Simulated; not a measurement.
## Run report: Ta₂O₅, band-structure calculation (part 2 of 2)

Continued. System: Ta₂O₅ (Cmmm, 7 atoms in the cell). Method: DFT, PBE with spin-orbit coupling, plane waves, PAW; cutoff 420 eV, 8×6×8 k-mesh, fixed occupations. The structure derives from a Materials Project entry. The geometry comes from this level: r2SCAN.

**File rho_z.tsv, continued**
```
3.679841	3.706721e-1	0.000000e0	0.000000e0	0.000000e0	0.000000e0
3.821373	2.807858e-1	0.000000e0	0.000000e0	0.000000e0	0.000000e0
3.962906	2.030729e-1	0.000000e0	0.000000e0	0.000000e0	0.000000e0
4.104438	1.544473e-1	0.000000e0	0.000000e0	0.000000e0	0.000000e0
4.245970	1.341532e-1	0.000000e0	0.000000e0	0.000000e0	0.000000e0
4.387503	1.433041e-1	0.000000e0	0.000000e0	0.000000e0	0.000000e0
4.529035	1.960799e-1	0.000000e0	0.000000e0	0.000000e0	0.000000e0
4.670567	3.077848e-1	0.000000e0	0.000000e0	0.000000e0	0.000000e0
4.812100	4.814725e-1	0.000000e0	0.000000e0	0.000000e0	0.000000e0
4.953632	7.007303e-1	0.000000e0	0.000000e0	0.000000e0	0.000000e0
5.095164	9.266086e-1	0.000000e0	0.000000e0	0.000000e0	0.000000e0
5.236697	1.115748e0	0.000000e0	0.000000e0	0.000000e0	0.000000e0
5.378229	1.249577e0	0.000000e0	0.000000e0	0.000000e0	0.000000e0
5.519761	1.321481e0	0.000000e0	0.000000e0	0.000000e0	0.000000e0
5.661294	1.307729e0	0.000000e0	0.000000e0	0.000000e0	0.000000e0
5.802826	1.188517e0	0.000000e0	0.000000e0	0.000000e0	0.000000e0
5.944358	9.860994e-1	0.000000e0	0.000000e0	0.000000e0	0.000000e0
6.085891	7.534263e-1	0.000000e0	0.000000e0	0.000000e0	0.000000e0
6.227423	5.358951e-1	0.000000e0	0.000000e0	0.000000e0	0.000000e0
6.368955	3.638076e-1	0.000000e0	0.000000e0	0.000000e0	0.000000e0
6.510488	2.516443e-1	0.000000e0	0.000000e0	0.000000e0	0.000000e0
6.652020	1.927741e-1	0.000000e0	0.000000e0	0.000000e0	0.000000e0
```

**File v_z.tsv**
```
# z_ang	v_es[eV]	v_tot[eV]	b_x[eV]	b_y[eV]	b_z[eV]
# format = dft-planar-average/11
# xc	pbe
# density_cutoff_ev	1680
# datasets	Ta=:simpson_from_first_knot:soft	O=:simpson_from_first_knot:soft
# lattice	3.837839785	0.000000000	-0.029897724
# lattice	0.000000000	3.857853121	0.000000000
# lattice	-1.868101302	0.000000000	6.531657598
# sites	7
# site	73	0.999678430	0.000000000	5.150072212
# site	73	0.970060053	0.000000000	1.351687662
# site	8	1.000118719	1.928926561	5.199079872
# site	8	0.969619764	1.928926561	1.302680003
# site	8	-0.915225132	0.000000000	5.678364695
# site	8	2.884963616	0.000000000	0.823395180
# site	8	0.984869242	0.000000000	3.250879937
0.000000	1.068910e1	2.863145e0	0.000000e0	0.000000e0	0.000000e0
0.141532	1.036285e1	2.267699e0	0.000000e0	0.000000e0	0.000000e0
0.283065	9.090960e0	4.773877e-1	0.000000e0	0.000000e0	0.000000e0
0.424597	7.050736e0	-2.355081e0	0.000000e0	0.000000e0	0.000000e0
0.566129	4.711101e0	-5.850411e0	0.000000e0	0.000000e0	0.000000e0
0.707662	1.937241e0	-9.874477e0	0.000000e0	0.000000e0	0.000000e0
0.849194	-1.083075e0	-1.406263e1	0.000000e0	0.000000e0	0.000000e0
0.990726	-3.666864e0	-1.753722e1	0.000000e0	0.000000e0	0.000000e0
1.132259	-5.460931e0	-1.985246e1	0.000000e0	0.000000e0	0.000000e0
1.273791	-6.208217e0	-2.071207e1	0.000000e0	0.000000e0	0.000000e0
1.415323	-5.699322e0	-1.993251e1	0.000000e0	0.000000e0	0.000000e0
1.556856	-4.040712e0	-1.763720e1	0.000000e0	0.000000e0	0.000000e0
1.698388	-1.864145e0	-1.454315e1	0.000000e0	0.000000e0	0.000000e0
1.839920	6.444668e-1	-1.086030e1	0.000000e0	0.000000e0	0.000000e0
1.981453	3.454903e0	-6.706199e0	0.000000e0	0.000000e0	0.000000e0
2.122985	5.922608e0	-2.864838e0	0.000000e0	0.000000e0	0.000000e0
2.264517	7.789085e0	1.615805e-1	0.000000e0	0.000000e0	0.000000e0
2.406050	9.331691e0	2.358575e0	0.000000e0	0.000000e0	0.000000e0
2.547582	1.051863e1	3.896104e0	0.000000e0	0.000000e0	0.000000e0
2.689114	1.110992e1	4.614672e0	0.000000e0	0.000000e0	0.000000e0
2.830647	1.087652e1	4.273889e0	0.000000e0	0.000000e0	0.000000e0
2.972179	1.028139e1	3.479264e0	0.000000e0	0.000000e0	0.000000e0
3.113711	9.649585e0	2.667567e0	0.000000e0	0.000000e0	0.000000e0
3.255244	9.137861e0	2.018408e0	0.000000e0	0.000000e0	0.000000e0
3.396776	8.943633e0	1.746825e0	0.000000e0	0.000000e0	0.000000e0
3.538309	9.137861e0	2.018408e0	0.000000e0	0.000000e0	0.000000e0
3.679841	9.649585e0	2.667567e0	0.000000e0	0.000000e0	0.000000e0
3.821373	1.028139e1	3.479264e0	0.000000e0	0.000000e0	0.000000e0
3.962906	1.087652e1	4.273889e0	0.000000e0	0.000000e0	0.000000e0
4.104438	1.110992e1	4.614672e0	0.000000e0	0.000000e0	0.000000e0
4.245970	1.051863e1	3.896104e0	0.000000e0	0.000000e0	0.000000e0
4.387503	9.331691e0	2.358575e0	0.000000e0	0.000000e0	0.000000e0
4.529035	7.789085e0	1.615805e-1	0.000000e0	0.000000e0	0.000000e0
4.670567	5.922608e0	-2.864838e0	0.000000e0	0.000000e0	0.000000e0
4.812100	3.454903e0	-6.706199e0	0.000000e0	0.000000e0	0.000000e0
4.953632	6.444668e-1	-1.086030e1	0.000000e0	0.000000e0	0.000000e0
5.095164	-1.864145e0	-1.454315e1	0.000000e0	0.000000e0	0.000000e0
5.236697	-4.040712e0	-1.763720e1	0.000000e0	0.000000e0	0.000000e0
5.378229	-5.699322e0	-1.993251e1	0.000000e0	0.000000e0	0.000000e0
5.519761	-6.208217e0	-2.071207e1	0.000000e0	0.000000e0	0.000000e0
5.661294	-5.460931e0	-1.985246e1	0.000000e0	0.000000e0	0.000000e0
5.802826	-3.666864e0	-1.753722e1	0.000000e0	0.000000e0	0.000000e0
5.944358	-1.083075e0	-1.406263e1	0.000000e0	0.000000e0	0.000000e0
6.085891	1.937241e0	-9.874477e0	0.000000e0	0.000000e0	0.000000e0
6.227423	4.711101e0	-5.850411e0	0.000000e0	0.000000e0	0.000000e0
6.368955	7.050736e0	-2.355081e0	0.000000e0	0.000000e0	0.000000e0
6.510488	9.090960e0	4.773877e-1	0.000000e0	0.000000e0	0.000000e0
6.652020	1.036285e1	2.267699e0	0.000000e0	0.000000e0	0.000000e0
```

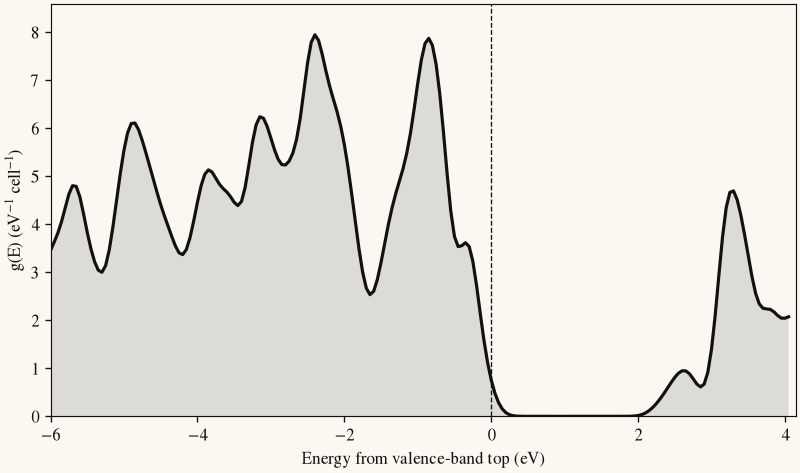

**Figure 1.** Density of states (the curve is built from the levels of the k mesh with Gaussians 0.3 eV wide, which also blur the band edges), with energies from the valence-band top. There is a gap of 2.24 eV on the k-point mesh. Small ripples come from the finite k-point mesh.

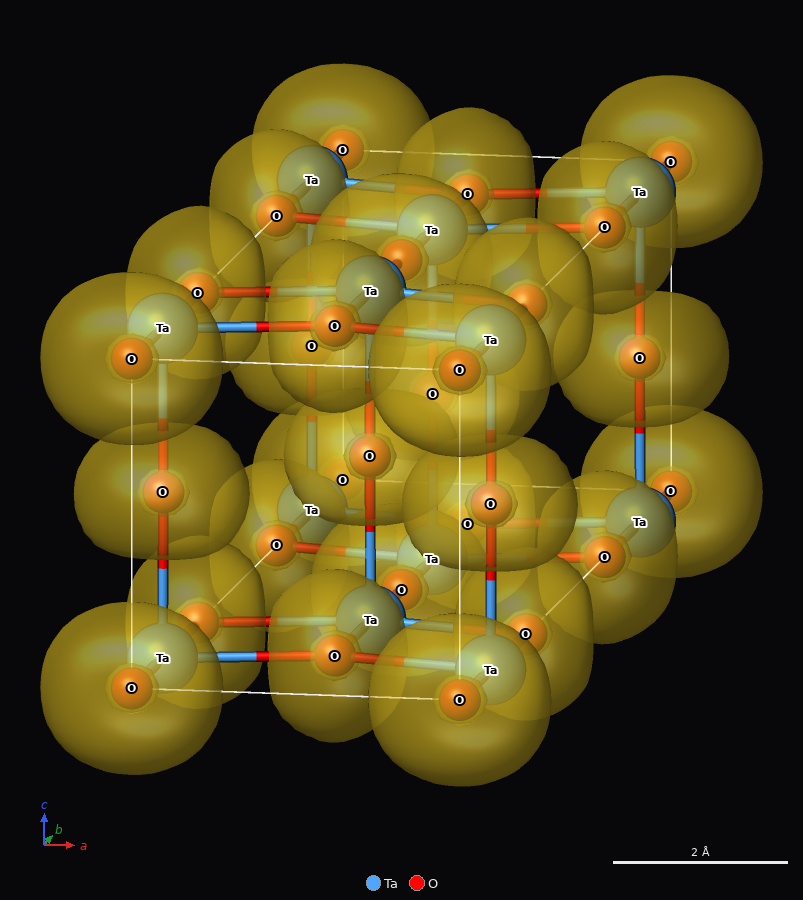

**Figure 2.** Isosurface of the electron localisation function at 0.6 (yellow), seen slightly off an axis. Only the valence region is drawn (cores and ρ < 0.01 e/Å³ removed). Sticks mark near contacts. The outline is the cell set on symmetry axes. Profiles from the grid: Ta–O (1.90 Å): the ELF peaks at about 0.80 in the valence shell of O, 0.5 Å from its nucleus, and drops to about 0.25 between the two atoms. Ta–O (1.99 Å): the ELF peaks at about 0.85 in the valence shell of O, 0.6 Å from its nucleus, and drops to about 0.20 between the two atoms. The fields are those of the smooth PAW valence density.

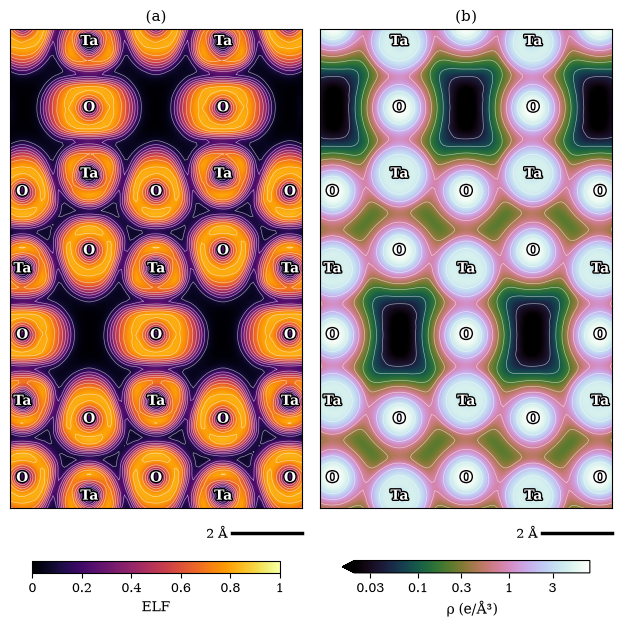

**Figure 3.** (a) ELF; (b) valence charge density (pseudo) on the (001) plane of the conventional cell. The section cuts through Ta and O sites. Ta–O (1.90 Å): the density is about 1.1 e/Å³ at the midpoint; the ELF peaks at about 0.80 in the valence shell of O, 0.5 Å from its nucleus, and drops to about 0.25 between the two atoms. Ta–O (1.99 Å): the density is about 0.89 e/Å³ at the midpoint; the ELF peaks at about 0.85 in the valence shell of O, 0.6 Å from its nucleus, and drops to about 0.20 between the two atoms. Away from the nuclei the density in this plane falls to 0.01 e/Å³ at its lowest. The strong features right at Ta lie inside the PAW spheres (semicore, d or f shells) and say nothing about bonding.

The run was set up as follows.

**Input**
```yaml
crystal:
  lattice:
    - [3.8378397851, 0.0, -0.0298977235]
    - [0.0, 3.8578531212, 0.0]
    - [-1.8681013016, 0.0, 6.5316575982]
  atoms:
    - { symbol: Ta, position: [0.6457168518, 0.0, 0.791434272] }
    - { symbol: Ta, position: [0.3542831482, 0.0, 0.208565728] }
    - { symbol: O, position: [0.6494921831, 0.5, 0.7989546499] }
    - { symbol: O, position: [0.3505078169, 0.5, 0.2010453501] }
    - { symbol: O, position: [0.1851070166, 0.0, 0.8702077364] }
    - { symbol: O, position: [0.8148929834, 0.0, 0.1297922636] }
    - { symbol: O, position: [0.5, 0.0, 0.5] }
kpoints:
  mp_grid: { grid: [8, 6, 8] }
  band_path:
    path:
      - [0.0, 0.0, 0.0]
      - [0.0, 0.0, 0.5]
      - [0.456646215, 0.0, 0.2716830572]
      - [0.543353785, 0.0, -0.2716695572]
      - [0.0, -0.5, 0.0]
      - [0.543353785, -0.5, -0.2716695572]
      - [0.456646215, -0.5, 0.2716830572]
      - [0.0, -0.5, 0.5]
      - [0.5, 0.0, 6.75e-06]
      - [-0.5, -0.5, 0.494792]
    npoints: 1
hamiltonian:
  xc: pbe
scf:
  occupations: { method: fixed }
  n_extra_bands: 10
magnetization:
  noncollinear: true
  spin_orbit: true
output:
  forces: true
  stress: true
  eigenvalues: true
  write_density: true
  write_potential: true
  elf: true
  volumetric_format: npy
```

Command:
```bash
dft run input.yaml --threads 4 --pin off --max-ram 5529MiB --backend cpu --events-out ev --progress --plain --runs-dir out
```

**Key numbers**

```csv
quantity,value
outcome,converged
space group (tolerance 0.01 Å),Cmmm (65)
electrons treated,56
free energy,−22754.2628 eV
Fermi energy,7.134 eV
gap on the k-point mesh,2.24 eV
net moment of the cell,0.00 μB
integrated absolute moment,0.00 μB
pressure,4.90 GPa
largest force (length of the vector),0.062 eV/Å
hardware,"4 threads of Arm Neoverse V1, 24 GiB of memory available, shared host"
wall time,90 s (CPU time 5.9 min)
peak memory,1.5 GiB
```
